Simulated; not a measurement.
**A series of single points on HfO$_{2}$**

System: HfO$_{2}$ (6 atoms in the cell).
Method: DFT PBE, scalar-relativistic, plane waves, PAW, no spin polarisation.

The 8 runs differ only in the geometry, by a shift of atoms along one path in a fixed cell. The shift s is measured from run 5: O4 moves along the Cartesian direction (0.00, −0.74, 0.67), and O3, O5 and O6 with it in fixed proportion. The structure derives from a Materials Project entry.

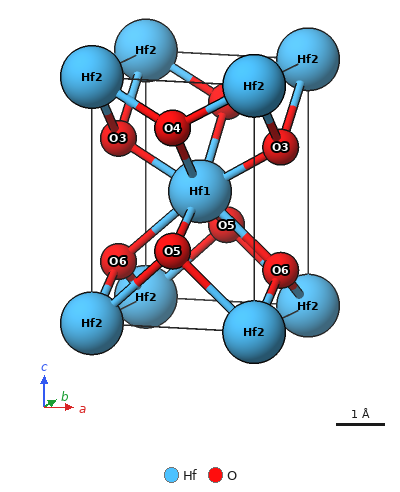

Figure 1. The structure of run 5 (ball-and-stick view of the cell of the calculation, seen slightly off an axis; atoms are numbered from 1 in the order of the input).

**Input of run 5**
```yaml
crystal:
  lattice:
    - [3.604304784, 0.0, 0.0]
    - [0.0, 3.604304784, 0.0]
    - [0.0, 0.0, 5.2639672632]
  atoms:
    - { symbol: Hf, position: [0.5, 0.5, 0.5] }
    - { symbol: Hf, position: [0.0, 0.0, 0.0] }
    - { symbol: O, position: [0.0, 0.4922511694, 0.6980059699] }
    - { symbol: O, position: [0.5, -0.0077488306, 0.8115017803] }
    - { symbol: O, position: [0.5, -0.0077488306, 0.3115017803] }
    - { symbol: O, position: [0.0, 0.4922511694, 0.1980059699] }
basis:
  ecutwfc: 420
kpoints:
  mp_grid: { grid: [6, 6, 4] }
hamiltonian:
  xc: pbe
scf:
  occupations: { method: gaussian, width: 0.05 }
output:
  forces: true
  stress: true
  eigenvalues: true
```

Command:
```bash
dft run input.yaml --threads 1 --pin off --max-ram 2560MiB --backend cpu --events-out ev --progress --plain --runs-dir out
```

Lattice vectors (Å) and fractional positions of run 5:
```
   3.604305    0.000000    0.000000
   0.000000    3.604305    0.000000
   0.000000    0.000000    5.263967
Hf  0.500000  0.500000  0.500000
Hf  0.000000  0.000000  0.000000
O   0.000000  0.492251  0.698006
O   0.500000 -0.007749  0.811502
O   0.500000 -0.007749  0.311502
O   0.000000  0.492251  0.198006
```

Run 4 differs from it as follows:
```diff
-    - { symbol: O, position: [0.0, 0.4922511694, 0.6980059699] }
-    - { symbol: O, position: [0.5, -0.0077488306, 0.8115017803] }
-    - { symbol: O, position: [0.5, -0.0077488306, 0.3115017803] }
-    - { symbol: O, position: [0.0, 0.4922511694, 0.1980059699] }
+    - { symbol: O, position: [0.0, 0.4948341129, 0.6964213449] }
+    - { symbol: O, position: [0.5, -0.0051658871, 0.8099171553] }
+    - { symbol: O, position: [0.5, -0.0051658871, 0.3099171553] }
+    - { symbol: O, position: [0.0, 0.4948341129, 0.1964213449] }
```

**Results, with one run withheld**

```tsv
run	shift s of O4 (Å)	free energy per atom, from the lowest run given (meV)	pressure (GPa)	gap on the mesh (eV)	force along the path (eV/Å)
1	−0.1375	15.19	1.13	4.69	1.882
2	−0.0875	3.57	0.30	4.68	0.918
3	−0.0250	0.00	0.04	4.67	−0.228
4	−0.0125	?	?	?	?
5	0.0000	1.90	0.18	4.67	−0.686
6	0.0250	5.73	0.45	4.68	−1.153
7	0.0375	8.38	0.64	4.68	−1.392
8	0.0500	11.53	0.87	4.69	−1.634
```

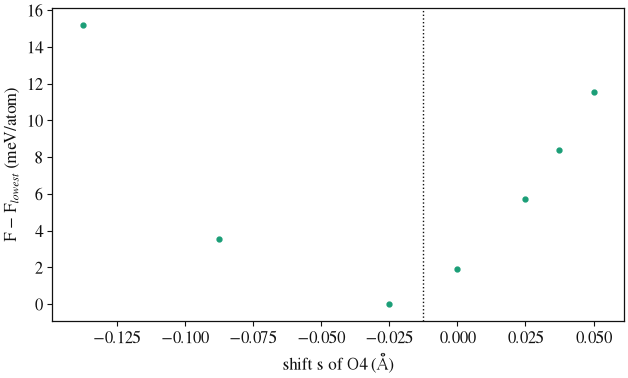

Figure 2. Free energy per atom of the runs given; the dotted line marks run 4.

Fit the runs given and predict run 4.

A cubic polynomial in the coordinate, fitted to the 7 runs given, misses them by at most 0.03 meV per atom. With x = s + 0.0196, it reads F = 0.22772 + 55.298 x + 1538.7 x² − 54.492 x³ (meV per atom). At run 4 it gives 0.70 meV per atom, and the run itself gives 0.71. The slope of the fit gives a force −dF/ds of −0.463 eV/Å along the path (summed over the atoms that move), and the printed forces give −0.456 eV/Å. The fit has its minimum at s = −0.0376 Å.

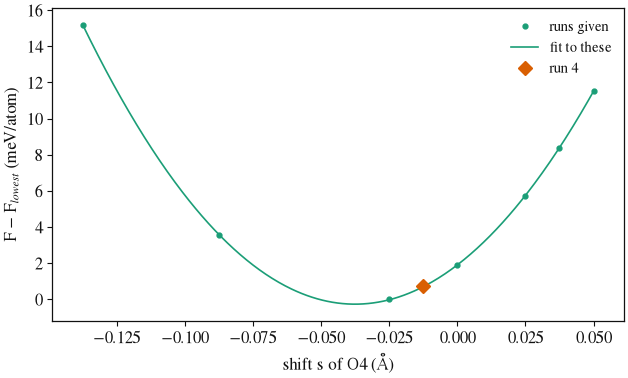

Figure 3. The fit and the withheld run.

**Output, shortened to warnings, some set-up lines, iterations and results (run 4)**
```
Basis set: ecut = 420 eV, 1321 PW (Γ), exchange–correlation on 50×50×72 points (8 copies of the dense FFT grid, shifted against one another)
Symmetry: 2 space group operations
k-points: 56 of 144 (time reversal used)
Initial density: superposition of atomic densities (neutral atoms: chi_scale 0, normalization atom), corrected by the library's trained network
[...]
SCF iter   1: F=—  HF=-33723.032690 eV  |F-HF|=—  |Δ(HF+E_count)|=         —  Δρ=3.05e-3  dr2=1.65e-3  ethr=1.77e-3  ⟨swp⟩=5.7  Hψ=8222  notcnv=0
SCF iter   2: F=—  HF=-33723.033786 eV  |F-HF|=—  |Δ(HF+E_count)|=   1.10e-3  Δρ=1.63e-3  dr2=5.67e-4  ethr=2.17e-6  ⟨swp⟩=2.4  Hψ=5044  notcnv=0
SCF iter   3: F=—  HF=-33723.034231 eV  |F-HF|=—  |Δ(HF+E_count)|=   4.44e-4  Δρ=4.47e-4  dr2=1.06e-4  ethr=7.46e-7  ⟨swp⟩=2.0  Hψ=4090  notcnv=0
SCF iter   4: F=—  HF=-33723.034204 eV  |F-HF|=—  |Δ(HF+E_count)|=   2.62e-5  Δρ=1.42e-4  dr2=1.19e-5  ethr=1.40e-7  ⟨swp⟩=2.0  Hψ=4049  notcnv=0
SCF iter   5: F=—  HF=-33723.034128 eV  |F-HF|=—  |Δ(HF+E_count)|=   7.63e-5  Δρ=6.50e-5  dr2=3.19e-6  ethr=1.57e-8  ⟨swp⟩=2.0  Hψ=3833  notcnv=0
SCF iter   6: F=—  HF=-33723.034130 eV  |F-HF|=—  |Δ(HF+E_count)|=   2.33e-6  Δρ=2.69e-5  dr2=5.85e-7  ethr=4.20e-9  ⟨swp⟩=2.0  Hψ=4024  notcnv=0
SCF iter   7: F=—  HF=-33723.034131 eV  |F-HF|=—  |Δ(HF+E_count)|=   3.58e-7  Δρ=1.45e-5  dr2=1.09e-7  ethr=7.70e-10  ⟨swp⟩=2.0  Hψ=4040  notcnv=0
SCF iter   8: F=-33723.034131 eV  HF=-33723.034131 eV  |F-HF|=7.39e-9  |Δ(HF+E_count)|=   1.32e-7  Δρ=5.81e-6  dr2=1.54e-8  ethr=1.32e-10  ⟨swp⟩=6.5  Hψ=9790  notcnv=0
SCF 1 converged in 8 iterations: F = -33723.034131 eV  dr2 = 1.54e-8
SCF converged after 8 iterations
Free energy (F): -33723.034131 eV
Harris-Foulkes:  -33723.034131 eV  (|F-HF|=7.39e-9)
Internal energy: -33723.034131 eV  (E = F + TS)
E sigma→0 (E₀):  -33723.034131 eV
Fermi energy:    16.692981 eV
--- Per-component energies (eV) ---
  E_band       = 29.833051
  E_kinetic    = 1541.999715
  E_local      = -11845.737298  (includes V_loc(G=0)·N_el)
  E_nonlocal   = -2294.342519
  E_hartree    = 5413.944555
  E_xc         = -895.070691
  E_vxc        = -908.950416  (∫ρ·V_xc dr)
  E_paw        = -14485.897169  (= ΣΔE_a)
  E_vpaw       = 2708.968764  (= ΣTr[D̂ρ^β])
  E_aug_tail   = 0.010033  (compensation charges beyond the density's cutoff)
  E_ewald      = -11157.940757
  E_smearing   = -0.000000  (= −TS)
  E_closure    = -0.000000  (closes the sum)
  Σ components = -33723.034131   (vs F -33723.034131, Δ=0.00e0)
--- Forces (eV/Å), atoms counted from 1 ---
  atom   1  Hf     0.00000000    -0.17804617     0.16369489
  atom   2  Hf     0.00000000    -0.15730344     0.14611297
  atom   3  O      0.00000000    -0.01414919    -0.07707649
  atom   4  O      0.00000000    -0.01995279    -0.07764468
  atom   5  O      0.00000000     0.19527954    -0.08643704
  atom   6  O      0.00000000     0.17417161    -0.06857922
  max |Σ_I F_I| component: 7.04e-5 eV/Å
--- Stress (GPa, compression-positive) ---
        0.057306       0.000000       0.000000
        0.000000       0.143109      -0.036872
        0.000000      -0.036872       0.075091
  P = ⅓ Tr σ = 0.0918 GPa (0.918 kbar)
```

Notes: Spin–orbit coupling is left out, which matters for Hf.

Timing: 7 timed runs behind this (PBE single point; inputs of 6 atoms) needed 13 s of wall time each, on one thread of Arm Neoverse V2. The hosts were shared, so the times are rough. The program was a development build.
